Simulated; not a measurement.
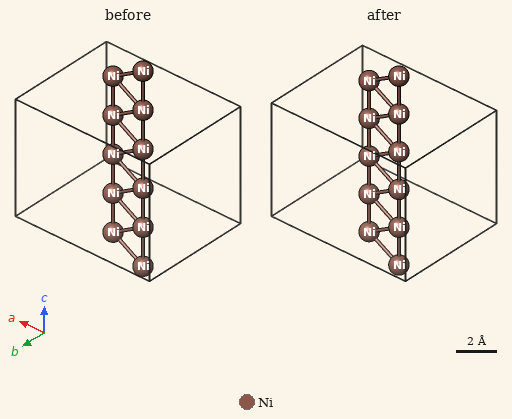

The structure of a wire of composition Ni before (left) and after (right) a relaxation, at one scale.

A ball-and-stick model of the 3 repeat of the cell, with the vacuum cut short, seen from a free direction.

Case: strip chain of atoms.

Method: DFT PBE, scalar-relativistic, plane waves, PAW.

The input:
```yaml
crystal:
  lattice:
    - [11.0, 0.0, 0.0]
    - [0.0, 9.3, 0.0]
    - [0.0, 0.0, 2.3734927641]
  atoms:
    - { symbol: Ni, position: [0.4083986498, 0.5, 0.0], spin: 1.5 }
    - { symbol: Ni, position: [0.5916013502, 0.5, 0.5], spin: 1.5 }
basis:
  ecutwfc: 420
kpoints:
  mp_grid: { grid: [1, 1, 27] }
hamiltonian:
  xc: pbe
scf:
  occupations: { method: gaussian, width: 0.05 }
output:
  forces: true
  stress: true
  eigenvalues: true
  populations: true
  write_density: true
  write_potential: true
  elf: true
  volumetric_format: npy
magnetization:
  spin_polarized: true
relax:
  adjacent_minimum: "off"
  f_tol: 0.01
  max_steps: 45
  cell: { fix: [a, b, alpha, beta, gamma], stress_tol: 0.03 }
```

Command:
```bash
dft run input.yaml --threads 2 --pin off --max-ram 5120MiB --backend cpu --events-out ev --progress --plain --runs-dir out
```

### Describe what moved and what it gained.

After 4 accepted moves (5 points after the start) the energy has fallen by 31.9 meV per cell of the calculation. Largest force component: 0.35 eV/Å at the start, 0.00038 eV/Å at the end. The SCF was repeated once at an unchanged geometry on a basis and grid sized afresh for the cell, which shifted the energy by 0.6 meV per cell of the calculation at most. The largest moves relative to the structure's centre, 0.006 Å, are those of Ni1 and Ni2. Along the periodic axis the drawn cell goes c 7.120 → 6.890 Å (−3.2 %). Near-neighbour distances that change, for instance: Ni1–Ni1 2.373 → 2.297 Å, Ni1–Ni2 2.339 → 2.310 Å.

Limits of the set-up: the k-point mesh may be coarse for a cell with partly filled bands.

Timing: a run of the PBE cell relaxation behind this (2 atoms in its input) needed 14 s of wall time on 2 threads of AMD EPYC 9R45 (Zen 5), with a peak memory of 0.62 GiB. The host was shared, so the time is rough. The program was a development build.
